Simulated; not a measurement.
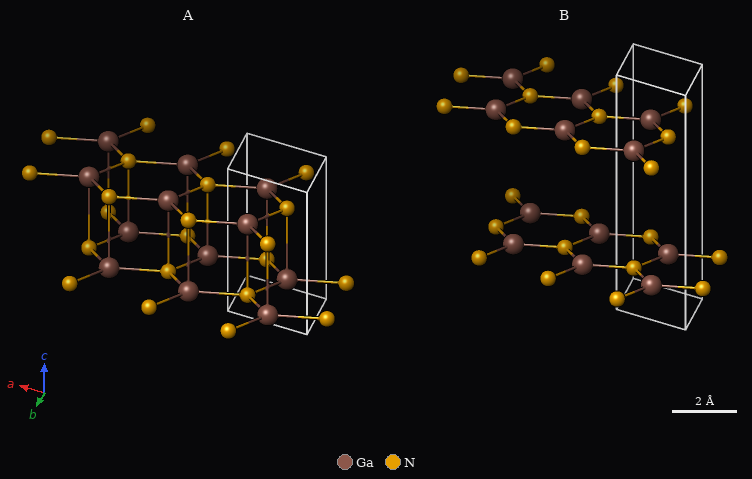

Two geometries of a crystal of GaN (a generated structure, set up in P6_3/mmc) (coarse preliminary run), drawn at one scale. One is the start of a relaxation, the other its converged end. Style: ball-and-stick. Shown: the cell of the calculation, repeated 3 × 2 × 1 with one cell outlined, from a free direction.

All numbers below come from an electronic-structure code, DFT r2SCAN, scalar-relativistic, plane waves, PAW. Set-up: plane-wave cutoff 500 eV; k-point mesh 12 × 12 × 4; occupations gaussian; smearing width 0.1 eV; no spin polarisation; cell and atoms relaxed; force threshold 0.05 eV/Å; at most 60 steps.

Question: Which of the two is the end point?

Answer: Structure A is the relaxed one. Case: B → Ga on all its sites, cell and atoms relaxed. Over 11 accepted moves (12 points after the start) the energy falls by 989 meV per atom. All forces vanish by symmetry, so only the cell relaxes. The pressure goes from 65.78 to 0.28 GPa. At 1 point the geometry stayed and the basis and grid were re-selected for the new cell (energy shift of 2.8 meV per atom at most each time). The atoms keep their places relative to the cell (all moves are under 0.005 Å). The drawn cell changes as follows: a = b 2.865 → 3.295 Å (+15.0 %), c 7.876 → 4.773 Å (−39.4 %); the volume changes by −19.9 %. Among the contacts that change: Ga–N 3.938 → 2.386 Å, Ga–N 1.654 → 1.902 Å. The space group stays P6_3/mmc (No. 194).

Limits of the set-up: without a dispersion correction the spacing of layers or molecules that only dispersion holds together is unreliable.

Cost: the r2SCAN cell relaxation behind this (4 atoms in its input) needed 2.6 min of wall time on one thread of virtual AMD Turin (Zen 5), with a peak memory of 0.58 GiB. Command: `dft run input.yaml --threads 1 --pin off --max-ram 2560MiB --backend cpu --events-out ev --progress --plain --runs-dir out`. The host was shared with other jobs. The program was a development build.
